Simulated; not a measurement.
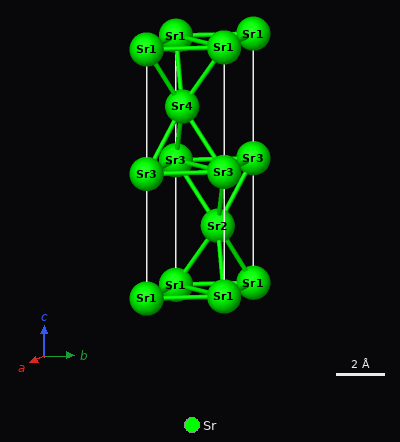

The structure as given in the input (ball-and-stick view of the cell of the calculation, seen slightly off an axis; atoms are numbered from 1 in the order of the input). An atom can appear more than once, as a periodic image. Near neighbours in the periodic cell (some may lie outside the picture): Sr has 12 Sr at 3.30 to 3.32 Å.

**From Sr to Cu**

System: Sr (P6₃/mmc, 4 atoms in the cell).
Method of run 1: DFT PBEsol, scalar-relativistic, plane waves, PAW, no spin polarisation.
System of run 2: Cu (P6₃/mmc, 4 atoms in the cell).

On run 1: The structure was made by swapping elements on the sites of another compound; it need not be a known phase. On run 2: The structure was made by swapping elements on the sites of another compound; it need not be a known phase. It belongs to a series of runs on one base structure; here: Co -> Cu on all its sites. Text and figures count atoms from 1; the logs count them from 0 in places.

**The input, run 1**
```yaml
crystal:
  lattice:
    - [3.3177634621, 0.0, 0.0]
    - [-1.6588817311, 2.8732674419, 0.0]
    - [0.0, 0.0, 10.7630087011]
  atoms:
    - { symbol: Sr, position: [0.0, 0.0, 0.0] }
    - { symbol: Sr, position: [0.3333333333, 0.6666666667, 0.25] }
    - { symbol: Sr, position: [0.0, 0.0, 0.5] }
    - { symbol: Sr, position: [0.6666666667, 0.3333333333, 0.75] }
basis:
  ecutwfc: 420
kpoints:
  mp_grid: { grid: [6, 6, 2] }
hamiltonian:
  xc: pbesol
scf:
  occupations: { method: gaussian, width: 0.1 }
output:
  forces: true
  stress: true
  eigenvalues: true
```

Launched with:
```bash
dft run input.yaml --threads 1 --pin off --max-ram 2560MiB --backend cpu --events-out ev --progress --plain --runs-dir out
```

Hardware: 1 thread of Intel Xeon @ 2.50GHz (Skylake/Cascade Lake), 189 GiB of memory available, shared host.

**Output, shortened to warnings, some set-up lines, iterations and results (run 1)**
```
Basis set: ecut = 420 eV, 2039 PW (Γ), exchange–correlation on 48×48×144 points (8 copies of the dense FFT grid, shifted against one another)
Symmetry: 24 space group operations
k-points: 14 of 72
Initial density: superposition of atomic densities (neutral atoms: chi_scale 0, normalization atom), corrected by the library's trained network
[...]
SCF iter   1: F=—  HF=-13963.831520 eV  |F-HF|=—  |Δ(HF+E_count)|=         —  Δρ=3.24e-3  dr2=1.21e-2  ethr=1.77e-3  ⟨swp⟩=8.5  Hψ=1811  notcnv=0
SCF iter   2: F=—  HF=-13963.827167 eV  |F-HF|=—  |Δ(HF+E_count)|=   4.35e-3  Δρ=1.90e-3  dr2=4.52e-3  ethr=3.03e-5  ⟨swp⟩=2.1  Hψ=610  notcnv=0
SCF iter   3: F=—  HF=-13963.825949 eV  |F-HF|=—  |Δ(HF+E_count)|=   1.22e-3  Δρ=4.36e-4  dr2=1.16e-4  ethr=1.13e-5  ⟨swp⟩=2.1  Hψ=557  notcnv=0
SCF iter   4: F=—  HF=-13963.825941 eV  |F-HF|=—  |Δ(HF+E_count)|=   8.00e-6  Δρ=1.35e-4  dr2=1.60e-5  ethr=2.90e-7  ⟨swp⟩=2.1  Hψ=440  notcnv=0
SCF iter   5: F=—  HF=-13963.825923 eV  |F-HF|=—  |Δ(HF+E_count)|=   1.85e-5  Δρ=2.00e-5  dr2=3.51e-7  ethr=3.99e-8  ⟨swp⟩=2.6  Hψ=611  notcnv=0
SCF iter   6: F=-13963.825923 eV  HF=-13963.825923 eV  |F-HF|=6.73e-10  |Δ(HF+E_count)|=   4.14e-8  Δρ=3.89e-6  dr2=1.59e-8  ethr=2.50e-10  ⟨swp⟩=7.3  Hψ=1680  notcnv=0
SCF 1 converged in 6 iterations: F = -13963.825923 eV  dr2 = 1.59e-8
SCF converged after 6 iterations
Free energy (F): -13963.825923 eV
Harris-Foulkes:  -13963.825923 eV  (|F-HF|=6.73e-10)
Internal energy: -13963.785430 eV  (E = F + TS)
E sigma→0 (E₀):  -13963.805676 eV
Entropy (-TS):   -0.040493 eV (-10.123 meV/atom)
Fermi energy:    12.410272 eV
--- Per-component energies (eV) ---
  E_band       = -216.337420
  E_kinetic    = 1003.669365
  E_local      = -2168.983518  (includes V_loc(G=0)·N_el)
  E_nonlocal   = 817.173775
  E_hartree    = 477.114214
  E_xc         = -694.413461
  E_vxc        = -657.011678  (∫ρ·V_xc dr)
  E_paw        = -10578.480936  (= ΣΔE_a)
  E_vpaw       = -165.412262  (= ΣTr[D̂ρ^β])
  E_aug_tail   = -0.000007  (compensation charges beyond the density's cutoff)
  E_ewald      = -2820.402253
  E_core_change = 0.537390  (= ΣΔE_core)
  E_smearing   = -0.040493  (= −TS)
  E_closure    = -0.000000  (closes the sum)
  Σ components = -13963.825923   (vs F -13963.825923, Δ=0.00e0)
--- Forces (eV/Å), atoms counted from 1 ---
  atom   1  Sr     0.00000000    -0.00000000     0.00000000
  atom   2  Sr     0.00000000     0.00000000    -0.00000000
  atom   3  Sr     0.00000000     0.00000000     0.00000000
  atom   4  Sr     0.00000000    -0.00000000     0.00000000
  max |Σ_I F_I| component: 6.48e-17 eV/Å
--- Stress (GPa, compression-positive) ---
       23.349058      -0.000000      -0.000000
       -0.000000      23.349058      -0.000000
       -0.000000      -0.000000      23.891628
  P = ⅓ Tr σ = 23.5299 GPa (235.299 kbar)
```

The input of run 2 differs as follows (lines with − go, lines with + come):
```diff
-    - [3.3177634621, 0.0, 0.0]
-    - [-1.6588817311, 2.8732674419, 0.0]
-    - [0.0, 0.0, 10.7630087011]
+    - [2.5329522182, 0.0, 0.0]
+    - [-1.2664761091, 2.1936009675, 0.0]
+    - [0.0, 0.0, 8.2170374939]
-    - { symbol: Sr, position: [0.0, 0.0, 0.0] }
-    - { symbol: Sr, position: [0.3333333333, 0.6666666667, 0.25] }
-    - { symbol: Sr, position: [0.0, 0.0, 0.5] }
-    - { symbol: Sr, position: [0.6666666667, 0.3333333333, 0.75] }
+    - { symbol: Cu, position: [0.0, 0.0, 0.0] }
+    - { symbol: Cu, position: [0.3333333333, 0.6666666667, 0.25] }
+    - { symbol: Cu, position: [0.0, 0.0, 0.5] }
+    - { symbol: Cu, position: [0.6666666667, 0.3333333333, 0.75] }
-  mp_grid: { grid: [6, 6, 2] }
+  mp_grid: { grid: [12, 12, 2] }
```

What does this change do to the results?

The total energies belong to different systems, so their difference says nothing on which is more stable or more accurate. The pressure goes from 23.53 to −1.39 GPa. The volume per atom goes from 25.65 to 11.41 Å³. The SCF takes 8 iterations against 6. The irreducible k-points go from 14 to 38. The plane waves at Γ go from 2039 to 909. On the same kind of shared host run 2 took about 2.5 times as long.

**Output, shortened to warnings, some set-up lines, iterations and results (run 2)**
```
Basis set: ecut = 420 eV, 909 PW (Γ), exchange–correlation on 36×36×120 points (8 copies of the dense FFT grid, shifted against one another)
Symmetry: 24 space group operations
k-points: 38 of 288
Initial density: superposition of atomic densities (neutral atoms: chi_scale 0, normalization atom), corrected by the library's trained network
[...]
SCF iter   1: F=—  HF=-26355.082710 eV  |F-HF|=—  |Δ(HF+E_count)|=         —  Δρ=2.24e-2  dr2=1.20e-1  ethr=1.77e-3  ⟨swp⟩=5.2  Hψ=5510  notcnv=0  defer=53
SCF iter   2: F=—  HF=-26355.057217 eV  |F-HF|=—  |Δ(HF+E_count)|=   2.55e-2  Δρ=2.62e-3  dr2=2.25e-3  ethr=1.58e-4  ⟨swp⟩=2.0  Hψ=2955  notcnv=0  defer=104
SCF iter   3: F=—  HF=-26355.055996 eV  |F-HF|=—  |Δ(HF+E_count)|=   1.22e-3  Δρ=2.61e-3  dr2=2.18e-3  ethr=2.96e-6  ⟨swp⟩=2.9  Hψ=3288  notcnv=0  defer=104
SCF iter   4: F=—  HF=-26355.055225 eV  |F-HF|=—  |Δ(HF+E_count)|=   7.71e-4  Δρ=3.03e-4  dr2=3.58e-5  ethr=2.87e-6  ⟨swp⟩=2.4  Hψ=2341  notcnv=0  defer=104
SCF iter   5: F=—  HF=-26355.055298 eV  |F-HF|=—  |Δ(HF+E_count)|=   7.28e-5  Δρ=1.00e-4  dr2=6.35e-6  ethr=4.71e-8  ⟨swp⟩=2.0  Hψ=3094  notcnv=0  defer=104
SCF iter   6: F=—  HF=-26355.055297 eV  |F-HF|=—  |Δ(HF+E_count)|=   1.32e-6  Δρ=7.94e-5  dr2=3.50e-6  ethr=8.36e-9  ⟨swp⟩=2.0  Hψ=2442  notcnv=0  defer=104
SCF iter   7: F=—  HF=-26355.055296 eV  |F-HF|=—  |Δ(HF+E_count)|=   6.13e-7  Δρ=2.17e-5  dr2=2.32e-7  ethr=4.60e-9  ⟨swp⟩=2.5  Hψ=2372  notcnv=0  defer=104
SCF iter   8: F=-26355.055296 eV  HF=-26355.055296 eV  |F-HF|=1.21e-8  |Δ(HF+E_count)|=   9.50e-8  Δρ=5.90e-6  dr2=1.79e-8  ethr=1.32e-10  ⟨swp⟩=8.1  Hψ=7346  notcnv=0
SCF 1 converged in 8 iterations: F = -26355.055296 eV  dr2 = 1.79e-8
SCF converged after 8 iterations
Free energy (F): -26355.055296 eV
Harris-Foulkes:  -26355.055296 eV  (|F-HF|=1.21e-8)
Internal energy: -26355.038339 eV  (E = F + TS)
E sigma→0 (E₀):  -26355.046818 eV
Entropy (-TS):   -0.016957 eV (-4.239 meV/atom)
Fermi energy:    17.204030 eV
--- Per-component energies (eV) ---
  E_band       = -1395.761665
  E_kinetic    = 1201.990443
  E_local      = -15945.372187  (includes V_loc(G=0)·N_el)
  E_nonlocal   = 1564.216611
  E_hartree    = 7020.181852
  E_xc         = -357.295044
  E_vxc        = -463.143286  (∫ρ·V_xc dr)
  E_paw        = -6503.245243  (= ΣΔE_a)
  E_vpaw       = -1793.811940  (= ΣTr[D̂ρ^β])
  E_aug_tail   = 0.000989  (compensation charges beyond the density's cutoff)
  E_ewald      = -13336.340570
  E_core_change = 0.824809  (= ΣΔE_core)
  E_smearing   = -0.016957  (= −TS)
  E_closure    = 0.000000  (closes the sum)
  Σ components = -26355.055296   (vs F -26355.055296, Δ=0.00e0)
--- Forces (eV/Å), atoms counted from 1 ---
  atom   1  Cu     0.00000000    -0.00000000     0.00000000
  atom   2  Cu    -0.00000000    -0.00000000     0.00000000
  atom   3  Cu    -0.00000000     0.00000000    -0.00000000
  atom   4  Cu     0.00000000     0.00000000     0.00000000
  max |Σ_I F_I| component: 4.21e-30 eV/Å
--- Stress (GPa, compression-positive) ---
       -1.423892       0.000000       0.000000
       -0.000000      -1.423892       0.000000
        0.000000       0.000000      -1.309538
  P = ⅓ Tr σ = -1.3858 GPa (-13.858 kbar)
```

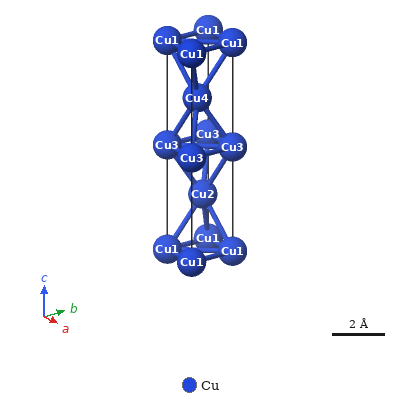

The input structure of run 2 (ball-and-stick view of the cell of the calculation, seen slightly off an axis; atoms are numbered from 1 in the order of the input). An atom can appear more than once, as a periodic image.

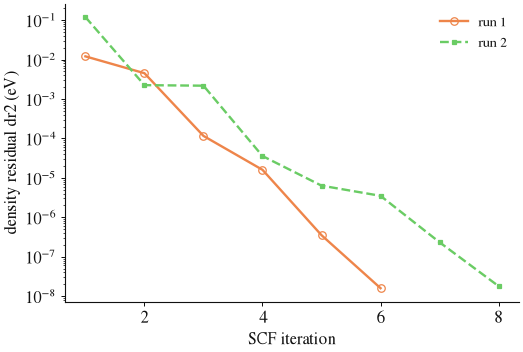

Convergence of the two runs: density residual dr2 against the SCF iteration. Run 1 takes 6 iterations in all, and run 2 takes 8.

**The two runs side by side**

```csv
quantity,run 1,run 2
outcome,converged,converged
free energy per atom (eV),−3490.9565,−6588.7638
"energy per atom, smearing taken to zero (eV)",−3490.9514,−6588.7617
gap on the mesh (eV),0.00,0.00
pressure (GPa),23.53,−1.39
volume per atom (Å³),25.65,11.41
largest force (eV/Å),0.000,0.000
SCF iterations,6,8
irreducible k-points,14,38
plane waves at Γ,2039,909
wall time (shared host),3 s,7.5 s
```

For run 1: The cell is under a pressure of 24 GPa at this level, so it is not at its volume of zero pressure.
